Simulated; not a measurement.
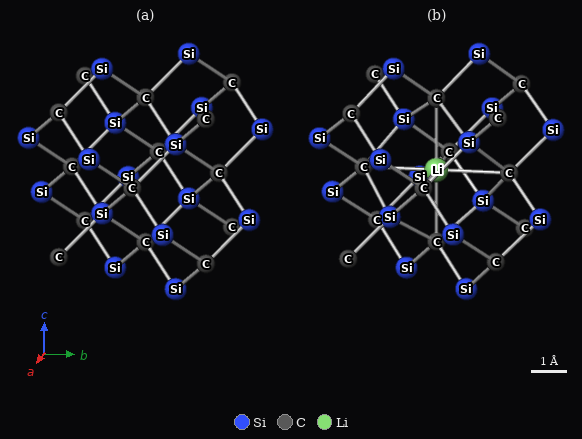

Left: perfect SiC. Right: the same region with one point defect, after relaxing the atoms in a supercell of 32 sites. Style: ball-and-stick. Shown: the atoms within 3.8 Å of one point, slightly off an axis.

All numbers below come from DFT PBE, scalar-relativistic, plane waves, PAW. Settings: plane-wave cutoff 420 eV; k-point mesh 2 × 2 × 2; occupations gaussian; smearing width 0.01 eV; no spin polarisation. The cell is small and the k-mesh coarse, so the numbers are rough. A uniform background neutralises the charged cell. The axes drawn are those of the host's conventional cell.

Which defect is it?

An extra lithium atom is put between the host's atoms (an interstitial).

The charge state of the cell is +1.

What does the relaxation do around it?

The Li atom starts with 4 Si at 1.90 Å, 6 C at 2.19 Å around its place and ends with 4 Si at 2.05 Å, 6 C at 2.17 Å. Of the host's atoms, a silicon atom moves furthest from its site, by 0.15 Å.

Wall times, where recorded: PBE single point (32 atoms), 2.4 s; PBE relaxation (33 atoms), 7.2 s. They ran on 4 threads of Arm Neoverse V1. Each time covers all that its run computed. The machines were shared, and the program was a development build.
